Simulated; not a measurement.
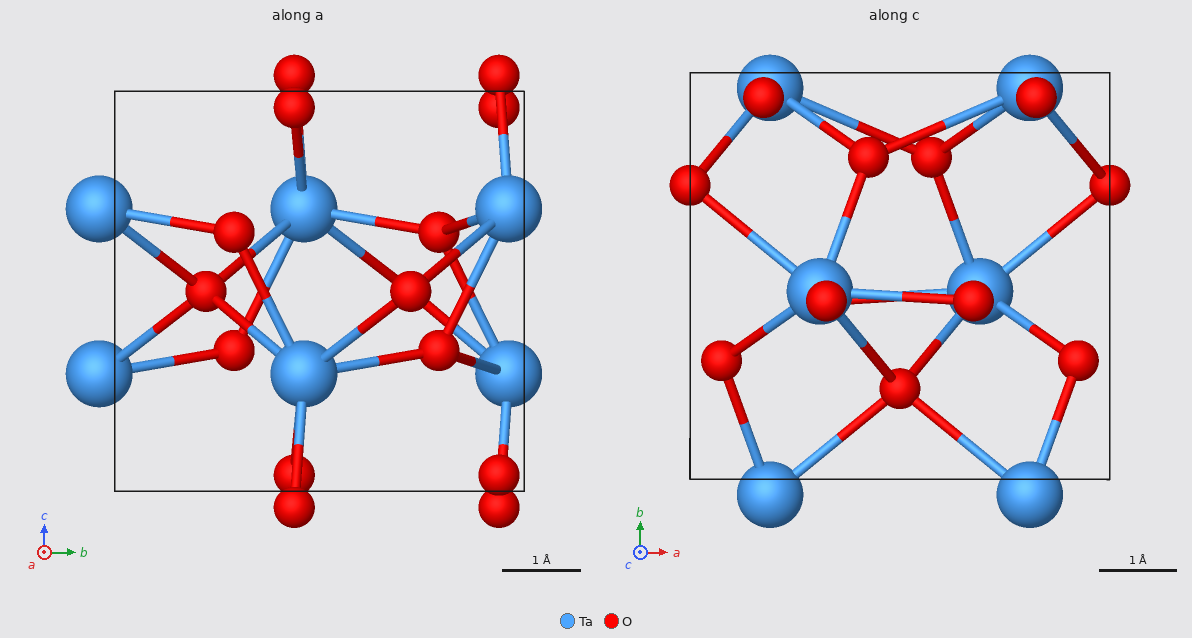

Shown here is a ball-and-stick view of the crystal, taken along the a axis and along the c axis. The conventional unit cell is drawn as a box.

Ta₂O₅, space group C2 (No. 5), a = 6.21 Å, b = 5.28 Å, c = 5.87 Å, α = 90.00°, β = 118.57°, γ = 90.00°.

Results below were computed with DFT r2SCAN, scalar-relativistic, plane waves, PAW; the settings were plane-wave cutoff 500 eV, k-points about 0.28 Å⁻¹ apart, Gaussian smearing of 0.05 eV, no spin polarisation.

Question: Predict the gap.

Answer: A semiconductor at this level, with a gap of 2.74 eV on the k-mesh (the true edges may lie between mesh points, so the gap can be somewhat smaller).

Question: Give the pressure and its sign.

Answer: The computed pressure is -16.4 GPa (stretched: it would shrink). The stress isn't hydrostatic: its largest component is 18.1 GPa in size.

The model was built from a structure listed in the Materials Project. The cell was then strained or its atoms displaced on purpose. It went into a calculation with the program.

At this level of theory the run's own cell isn't at rest (stretched, at -16 GPa and forces up to 1.3 eV/Å), so its distances can differ from those at equilibrium, the more so the softer the solid.

The r2SCAN single point behind this (7 atoms in its input) took 10 s (wall time) on 2 threads of Intel Xeon 6975P-C (Granite Rapids), with a peak memory of 0.6 GiB. Launch command: `dft run input.yaml --threads 2 --pin off --max-ram 5120MiB --backend cpu --events-out ev --progress --plain --runs-dir out`. The host was shared, and the program was a development build.
